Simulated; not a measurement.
**Geometry relaxation, with input and output: Al18N17 (charge +1) (part 3 of 3)**

Continued. System: Al18N17 (defect cell, 35 atoms in the cell, total charge +1). Method: DFT PBE, scalar-relativistic, plane waves, PAW, spin-polarised; cutoff 420 eV, 2×2×2 k-mesh, Gaussian smearing of 0.02 eV, collinear spins. The structure derives from a Materials Project entry. It belongs to a series of runs on one base structure; here: V_N, charge +1, atoms relaxed at the host's cell.

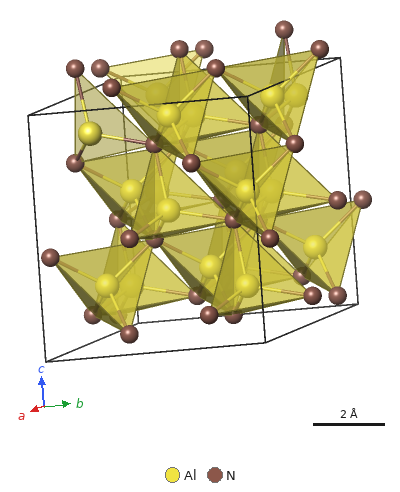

Fig. 1: The geometry at step 3 of the log (polyhedral view of the cell of the calculation, seen slightly off an axis; polyhedra are completed across the faces of the cell).

**File populations.tsv**
```
# site	symbol	l	j	q_up	q_dn
# orbitals = lowdin
# n_electrons = 138.000000
# spilling = 0.007935
0	Al	0_3S	-	0.304841	0.304843
0	Al	1_3P	-	0.716829	0.716834
1	Al	0_3S	-	0.279493	0.279493
1	Al	1_3P	-	0.665421	0.665420
2	Al	0_3S	-	0.279503	0.279503
2	Al	1_3P	-	0.665423	0.665423
3	Al	0_3S	-	0.279501	0.279501
3	Al	1_3P	-	0.665417	0.665417
4	Al	0_3S	-	0.279494	0.279494
4	Al	1_3P	-	0.665422	0.665422
5	Al	0_3S	-	0.279499	0.279499
5	Al	1_3P	-	0.665422	0.665422
6	Al	0_3S	-	0.279382	0.279381
6	Al	1_3P	-	0.672919	0.672919
7	Al	0_3S	-	0.279351	0.279351
7	Al	1_3P	-	0.665988	0.665988
8	Al	0_3S	-	0.279500	0.279500
8	Al	1_3P	-	0.665412	0.665412
9	Al	0_3S	-	0.310797	0.310798
9	Al	1_3P	-	0.722912	0.722913
10	Al	0_3S	-	0.281979	0.281979
10	Al	1_3P	-	0.666268	0.666268
11	Al	0_3S	-	0.310784	0.310783
11	Al	1_3P	-	0.722869	0.722868
12	Al	0_3S	-	0.310720	0.310718
12	Al	1_3P	-	0.722782	0.722778
13	Al	0_3S	-	0.279123	0.279123
13	Al	1_3P	-	0.666723	0.666723
14	Al	0_3S	-	0.281983	0.281983
14	Al	1_3P	-	0.666256	0.666256
15	Al	0_3S	-	0.279127	0.279127
15	Al	1_3P	-	0.666724	0.666724
16	Al	0_3S	-	0.281976	0.281976
16	Al	1_3P	-	0.666261	0.666261
17	Al	0_3S	-	0.279123	0.279123
17	Al	1_3P	-	0.666715	0.666715
18	N	0_2S	-	0.701850	0.701850
18	N	1_2P	-	2.301593	2.301593
19	N	0_2S	-	0.701861	0.701861
19	N	1_2P	-	2.301561	2.301561
20	N	0_2S	-	0.701855	0.701855
20	N	1_2P	-	2.301583	2.301583
21	N	0_2S	-	0.701860	0.701860
21	N	1_2P	-	2.301565	2.301565
22	N	0_2S	-	0.701854	0.701854
22	N	1_2P	-	2.301580	2.301580
23	N	0_2S	-	0.699557	0.699557
23	N	1_2P	-	2.307987	2.307987
24	N	0_2S	-	0.700838	0.700838
24	N	1_2P	-	2.305651	2.305651
25	N	0_2S	-	0.701849	0.701849
25	N	1_2P	-	2.301601	2.301601
26	N	0_2S	-	0.702870	0.702870
26	N	1_2P	-	2.300287	2.300287
27	N	0_2S	-	0.699460	0.699460
27	N	1_2P	-	2.308933	2.308933
28	N	0_2S	-	0.702876	0.702876
28	N	1_2P	-	2.300269	2.300270
29	N	0_2S	-	0.702874	0.702874
29	N	1_2P	-	2.300276	2.300276
30	N	0_2S	-	0.702268	0.702268
30	N	1_2P	-	2.301481	2.301481
31	N	0_2S	-	0.699461	0.699461
31	N	1_2P	-	2.308929	2.308929
32	N	0_2S	-	0.702266	0.702266
32	N	1_2P	-	2.301482	2.301482
33	N	0_2S	-	0.699462	0.699462
33	N	1_2P	-	2.308928	2.308928
34	N	0_2S	-	0.702267	0.702267
34	N	1_2P	-	2.301481	2.301481
```

**Trajectory as extended XYZ (Å, eV, eV/Å), 4 frames, from step=1 to step=4**
```
35
Lattice="4.6953 -2.7108 -5.0180 -4.6953 -2.7108 -5.0180 0.0000 5.4217 -5.0180" Properties=species:S:1:pos:R:3:forces:R:3 step=1 energy=-16256.54713
Al   -0.0177    3.4985   -7.5230    0.2406   1.3584  -1.3738
Al    3.1412   -1.8019   -7.5457   -0.1169   0.0777  -0.1367
Al   -1.5918    0.9079  -12.5223    0.2302   0.3295  -0.0406
Al    1.5607    0.8821   -7.5364    0.1572  -0.5656  -0.1091
Al   -3.1468   -1.8024   -7.5458    0.1201   0.0495  -0.1858
Al    1.5864    0.9082  -12.5214   -0.2941   0.3197  -0.0565
Al   -0.0024   -1.7887  -12.5550    0.0084  -0.2631   0.6932
Al   -0.0027   -1.8143   -7.5357   -0.0085  -0.0231  -0.0270
Al   -1.5653    0.8821   -7.5354   -0.1744  -0.6109  -0.1880
Al    3.2061    1.8564  -10.0014   -1.6971   0.0102  -0.0688
Al    1.5492   -0.9155   -5.0168   -0.2839  -0.1279   0.0826
Al   -3.2106    1.8548  -10.0099    1.6802   0.0113   0.0337
Al   -0.0165    1.8125   -5.0907    0.2668  -1.0012   1.0701
Al   -0.0026   -3.6114  -10.0253   -0.0031   0.6355   0.1023
Al   -0.0024    1.7870  -10.0675   -0.0151   0.2381  -0.3668
Al   -1.5792   -0.9034  -10.0447    0.1904  -0.0428   0.1813
Al   -1.5545   -0.9157   -5.0169    0.2753  -0.1795   0.0537
Al    1.5735   -0.9035  -10.0449   -0.2617  -0.0388   0.1882
N     3.1253   -1.7773   -5.6310    0.5905  -0.5190   0.1862
N    -1.6295    0.9170  -10.6171   -0.1574  -0.0665   0.0506
N     1.5629    0.8841   -5.6187   -0.3420   0.5862  -0.2683
N    -3.1302   -1.7765   -5.6312   -0.5927  -0.5126   0.1860
N     1.6238    0.9169  -10.6167    0.1915  -0.0651   0.0637
N    -0.0030   -1.7967  -10.6326    0.0107  -0.0121  -0.1024
N    -0.0026   -1.8221   -5.6200   -0.0069  -0.0061   0.0890
N    -1.5695    0.8825   -5.6179    0.1826   0.5324  -0.3039
N    -1.5396   -0.9156   -3.0888    0.1272  -0.2809   0.2996
N     1.5670   -0.9224   -8.1322    0.0885   0.0809   0.0386
N     1.5335   -0.9165   -3.0883   -0.2671  -0.3372   0.3517
N    -0.0023    1.7386   -8.1793   -0.0362   0.4206   1.1637
N    -0.0026    1.8384   -3.1614   -0.0343   0.1636  -0.1651
N    -0.0027   -3.6291   -8.1021    0.0089  -0.2283  -0.0714
N     3.1088    1.8153   -8.0875    0.5943  -0.0146  -0.6899
N    -1.5725   -0.9225   -8.1323   -0.0742   0.0967   0.0653
N    -3.1127    1.8159   -8.0865   -0.5978  -0.0151  -0.7455
35
Lattice="4.6953 -2.7108 -5.0180 -4.6953 -2.7108 -5.0180 0.0000 5.4217 -5.0180" Properties=species:S:1:pos:R:3:forces:R:3 step=2 energy=-16257.01857
Al   -0.0086    3.5926   -7.6163    0.1146   0.3270  -0.0346
Al    3.1228   -1.7991   -7.5358    0.0206   0.0045   0.0497
Al   -1.5668    0.9002  -12.5389    0.1626   0.1086  -0.0536
Al    1.5717    0.8859   -7.5425   -0.0793  -0.1030   0.1197
Al   -3.1299   -1.7986   -7.5371   -0.0198   0.0015   0.0475
Al    1.5601    0.9004  -12.5391   -0.1634   0.1072  -0.0548
Al   -0.0031   -1.8016  -12.5321    0.0041  -0.0147   0.0413
Al   -0.0033   -1.8144   -7.5260    0.0014  -0.0615  -0.1078
Al   -1.5779    0.8857   -7.5426    0.0789  -0.1005   0.1086
Al    3.0902    1.8451  -10.0199   -0.1054  -0.1386  -0.0515
Al    1.5560   -0.9100   -5.0275    0.1205   0.0543  -0.0130
Al   -3.0961    1.8444  -10.0251    0.0811  -0.1265   0.0286
Al   -0.0083    1.7372   -5.0146    0.1245   0.1124   0.0656
Al   -0.0037   -3.6038  -10.0239   -0.0009   0.0843   0.0452
Al   -0.0031    1.8078  -10.0355   -0.0026  -0.2267  -0.3266
Al   -1.5660   -0.9161  -10.0287    0.0506   0.0241   0.0023
Al   -1.5632   -0.9098   -5.0290   -0.1113   0.0420  -0.0064
Al    1.5588   -0.9162  -10.0293   -0.0555   0.0280   0.0080
N     3.1338   -1.7889   -5.6239    0.0387  -0.3631   0.0839
N    -1.5709    0.8855  -10.6355   -0.2327   0.2599   0.2078
N     1.5739    0.8929   -5.6279   -0.2891   0.2214   0.0794
N    -3.1408   -1.7880   -5.6245   -0.0382  -0.3617   0.0817
N     1.5642    0.8854  -10.6359    0.2519   0.2725   0.2226
N    -0.0036   -1.8026  -10.6238    0.0060  -0.0992  -0.1039
N    -0.0036   -1.8124   -5.6113    0.0019  -0.0349   0.1912
N    -1.5777    0.8942   -5.6264    0.1692   0.1705   0.0314
N    -1.5803   -0.8987   -3.1038    0.3440  -0.1908   0.1095
N     1.5592   -0.9168   -8.1220    0.0448   0.0956  -0.0054
N     1.5762   -0.8977   -3.1031   -0.4559  -0.2417   0.1306
N    -0.0030    1.7811   -8.1283   -0.0096   0.2685   0.2394
N    -0.0040    1.8254   -3.1112   -0.0012  -0.1251  -0.2811
N    -0.0033   -3.6218   -8.1125    0.0040  -0.0317  -0.0171
N     3.1279    1.8058   -8.1140    0.1038  -0.0280  -0.3921
N    -1.5655   -0.9167   -8.1215   -0.0488   0.1035  -0.0018
N    -3.1336    1.8063   -8.1128   -0.1094  -0.0382  -0.4446
35
Lattice="4.6953 -2.7108 -5.0180 -4.6953 -2.7108 -5.0180 0.0000 5.4217 -5.0180" Properties=species:S:1:pos:R:3:forces:R:3 step=3 energy=-16257.07818
Al   -0.0034    3.6113   -7.6102   -0.0013  -0.0055  -0.0038
Al    3.1242   -1.8015   -7.5323    0.0137  -0.0050  -0.0009
Al   -1.5594    0.8974  -12.5500   -0.0148  -0.0038  -0.0025
Al    1.5683    0.8929   -7.5325   -0.0003   0.0185  -0.0002
Al   -3.1311   -1.8015   -7.5320   -0.0142  -0.0046  -0.0042
Al    1.5523    0.8974  -12.5497    0.0168  -0.0030  -0.0039
Al   -0.0035   -1.8105  -12.5441   -0.0003   0.0014   0.0067
Al   -0.0034   -1.8111   -7.5215   -0.0002  -0.0021   0.0024
Al   -1.5753    0.8929   -7.5324    0.0032   0.0193   0.0035
Al    3.0941    1.8234  -10.0361   -0.0065  -0.0028   0.0276
Al    1.5623   -0.9068   -5.0231    0.0161   0.0100  -0.0120
Al   -3.1002    1.8241  -10.0354    0.0004  -0.0081   0.0274
Al   -0.0033    1.7635   -5.0167   -0.0009   0.0095   0.0183
Al   -0.0035   -3.6098  -10.0255   -0.0015  -0.0040  -0.0187
Al   -0.0035    1.8025  -10.0402    0.0000  -0.0141  -0.0218
Al   -1.5619   -0.9109  -10.0256   -0.0061  -0.0002  -0.0189
Al   -1.5692   -0.9067   -5.0232   -0.0146   0.0097  -0.0093
Al    1.5547   -0.9110  -10.0256    0.0072   0.0012  -0.0196
N     3.1379   -1.8135   -5.6182   -0.0191   0.0369   0.0083
N    -1.5778    0.8922  -10.6355    0.0547  -0.0022   0.0029
N     1.5642    0.9115   -5.6180    0.0294  -0.0434   0.0055
N    -3.1449   -1.8135   -5.6180    0.0211   0.0408   0.0083
N     1.5703    0.8923  -10.6355   -0.0483  -0.0034   0.0041
N    -0.0036   -1.8106  -10.6341    0.0008   0.0027  -0.0081
N    -0.0034   -1.8111   -5.5987   -0.0016   0.0024   0.0013
N    -1.5710    0.9116   -5.6177   -0.0314  -0.0446   0.0033
N    -1.5686   -0.9069   -3.0906   -0.0305   0.0127  -0.0357
N     1.5602   -0.9083   -8.1166   -0.0096  -0.0013   0.0081
N     1.5616   -0.9067   -3.0907    0.0297   0.0103  -0.0352
N    -0.0035    1.8037   -8.1085    0.0002  -0.0320  -0.0326
N    -0.0034    1.8149   -3.1249    0.0003  -0.0246   0.0292
N    -0.0035   -3.6168   -8.1164   -0.0006   0.0107   0.0070
N     3.1357    1.7983   -8.1434   -0.0100   0.0096   0.0307
N    -1.5672   -0.9083   -8.1165    0.0096  -0.0018   0.0078
N    -3.1425    1.7983   -8.1428    0.0084   0.0102   0.0252
35
Lattice="4.6953 -2.7108 -5.0180 -4.6953 -2.7108 -5.0180 0.0000 5.4217 -5.0180" Properties=species:S:1:pos:R:3:forces:R:3 step=4 energy=-16257.07915
Al   -0.0035    3.6110   -7.6136    0.0013   0.0000  -0.0200
Al    3.1240   -1.8027   -7.5318   -0.0064   0.0024  -0.0021
Al   -1.5603    0.8983  -12.5500    0.0059   0.0054  -0.0005
Al    1.5672    0.8939   -7.5320   -0.0015  -0.0080  -0.0007
Al   -3.1310   -1.8027   -7.5320    0.0072   0.0020  -0.0003
Al    1.5534    0.8984  -12.5499   -0.0066   0.0046  -0.0020
Al   -0.0035   -1.8107  -12.5423    0.0006  -0.0009   0.0039
Al   -0.0035   -1.8108   -7.5225   -0.0007   0.0012   0.0004
Al   -1.5741    0.8939   -7.5319    0.0006  -0.0087  -0.0024
Al    3.0920    1.8238  -10.0315   -0.0060   0.0035  -0.0035
Al    1.5631   -0.9063   -5.0257   -0.0061  -0.0035   0.0031
Al   -3.0988    1.8239  -10.0314    0.0064   0.0037  -0.0054
Al   -0.0035    1.7628   -5.0132    0.0007  -0.0027  -0.0040
Al   -0.0035   -3.6102  -10.0268    0.0016   0.0009   0.0084
Al   -0.0034    1.8022  -10.0438   -0.0009   0.0060   0.0041
Al   -1.5619   -0.9109  -10.0268    0.0014  -0.0004   0.0090
Al   -1.5699   -0.9063   -5.0256    0.0046  -0.0043   0.0015
Al    1.5549   -0.9109  -10.0268   -0.0016  -0.0019   0.0084
N     3.1370   -1.8129   -5.6175    0.0000  -0.0041   0.0005
N    -1.5756    0.8923  -10.6355   -0.0034   0.0014  -0.0009
N     1.5649    0.9101   -5.6175   -0.0027   0.0011  -0.0010
N    -3.1439   -1.8129   -5.6175   -0.0008  -0.0042   0.0009
N     1.5688    0.8923  -10.6355    0.0029   0.0016  -0.0003
N    -0.0035   -1.8107  -10.6334    0.0000   0.0005  -0.0098
N    -0.0034   -1.8107   -5.5999    0.0002   0.0004   0.0017
N    -1.5719    0.9101   -5.6175    0.0029   0.0018   0.0000
N    -1.5700   -0.9063   -3.0943    0.0054  -0.0023   0.0019
N     1.5602   -0.9079   -8.1165    0.0033   0.0023  -0.0003
N     1.5630   -0.9063   -3.0943   -0.0052  -0.0027   0.0010
N    -0.0035    1.8023   -8.1123    0.0002   0.0046   0.0011
N    -0.0035    1.8132   -3.1213   -0.0008  -0.0011   0.0023
N    -0.0035   -3.6164   -8.1165   -0.0001  -0.0044   0.0003
N     3.1350    1.7989   -8.1393   -0.0018   0.0017   0.0013
N    -1.5672   -0.9079   -8.1165   -0.0026   0.0024  -0.0004
N    -3.1420    1.7989   -8.1394    0.0018   0.0018   0.0036
```

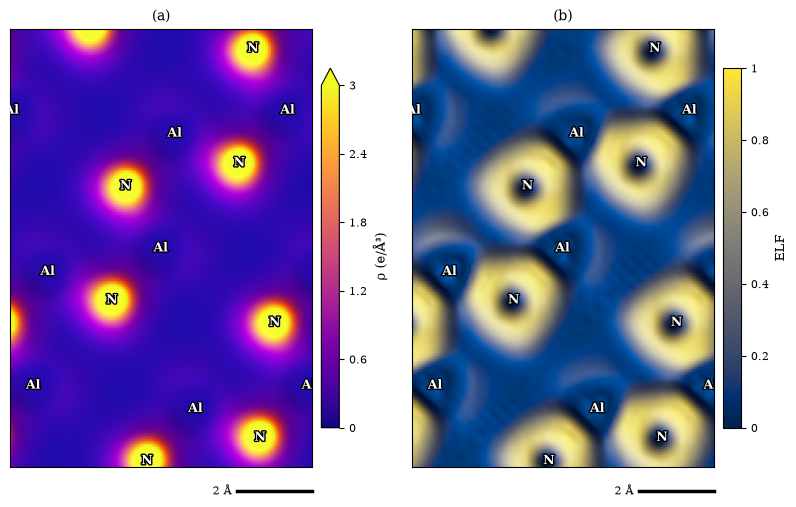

Fig. 2: (a) valence electron density; (b) electron localisation function on the (11̄0) plane of the calculation cell. Atoms in the plane: Al and N. Al–N (1.91 Å): the density is about 0.66 e/Å³ at the midpoint; the ELF peaks at about 0.90 between the atoms, which marks a shared but strongly polarised pair. Al–N (1.91 Å): ρ at the midpoint is about 0.65 e/Å³; the ELF peaks at about 0.90 between the atoms, which marks a polar covalent bond. Away from the nuclei the density in this plane falls to 0.04 e/Å³ at its lowest. The fields are those of the smooth PAW valence density.

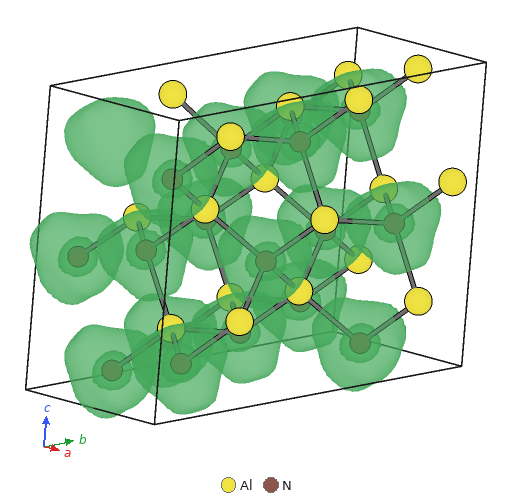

Fig. 3: Isosurface of the ELF at 0.7 (green), seen slightly off an axis. Only the valence region is drawn (cores and ρ < 0.01 e/Å³ removed). Sticks mark near contacts. The outline is the calculation cell. Along the contacts the grid gives the following. Al–N (1.88 Å): the ELF peaks at about 0.90 between the atoms (a polar covalent bond).

**Key numbers**

| quantity | value |
| --- | --- |
| outcome | converged |
| electrons treated | 138 |
| free energy | −16257.0791 eV |
| Fermi energy | 8.841 eV |
| gap on the k-point mesh | 3.34 eV |
| net moment of the cell | 0.00 μB |
| integrated absolute moment | 0.00 μB |
| final volume | 383.22 Å³ |
| largest force (length of the vector) at the end | 0.020 eV/Å |
| wall time | 36 s (CPU time 4.5 min) |
| peak memory | 1.6 GiB |

**Notes**

Warnings of the run: starting moments were lost or changed.

Hardware used: 8 threads of Arm Neoverse V1. The machine was shared with other jobs. The program was a development build.
